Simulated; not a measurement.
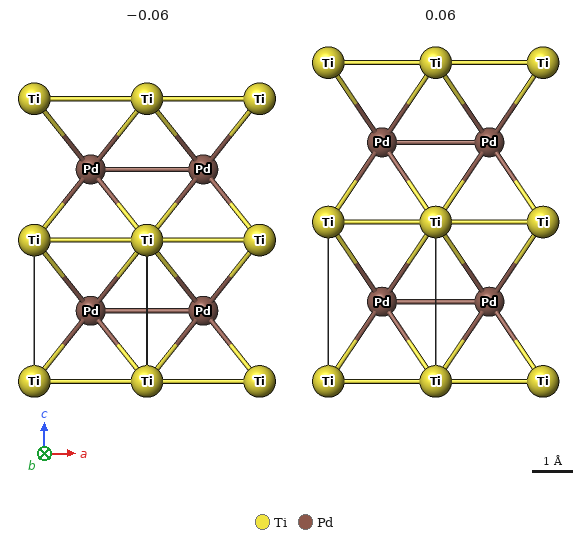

A crystal of TiPd (set up in P4/mmm), under uniaxial strain along c (a, b relaxed, atoms fixed by symmetry), with energies (extrapolated to zero smearing) counted from the relaxed crystal, which is the row at zero. The picture shows the first and the last member. Style: ball-and-stick. Shown: the cell of the calculation, repeated 2 × 1 × 2 with one cell outlined, along the b axis.

Computed with an electronic-structure code: DFT PBEsol, scalar-relativistic, plane waves, PAW. Set-up: plane-wave cutoff 420 eV; k-point mesh 16 × 16 × 12; occupations gaussian; smearing width 0.1 eV; no spin polarisation; force threshold 0.008 eV/Å.

```csv
strain,energy (meV/atom),a (Å),c (Å)
−0.06,25.95,2.872,3.604
−0.04,11.89,2.842,3.680
−0.02,2.96,2.816,3.757
0.0,0.00,2.792,3.834
0.02,?,?,?
0.04,12.14,2.754,3.987
0.06,27.21,2.738,4.064
```

One row is withheld. What does the calculation give there?

A parabola through three neighbouring rows (0.0, 0.04, 0.06) gives, with Lagrange weights, (0.3333)(0.00) + (1.0000)(12.14) + (−0.3333)(27.21) = 3.07 meV/atom. The calculation gives 2.98 meV/atom (a = 2.772 Å, c = 3.910 Å). The estimate is 0.09 meV/atom too high. From the first member to the last: Ti–Ti 2.872 → 2.738 Å, Pd–Pd 2.872 → 2.738 Å, Pd–Ti 2.715 → 2.806 Å.

The whole series:

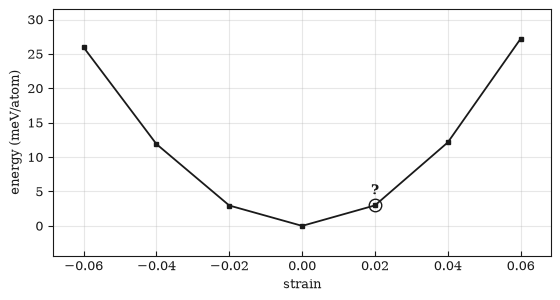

Wall time of the runs with 2 atoms in the input, where recorded: PBEsol single point, 7.7 s; PBEsol cell relaxation (6 runs), 31 to 39 s each. They ran on one thread (processor not recorded). This isn't a like-for-like benchmark. The program was a development build.
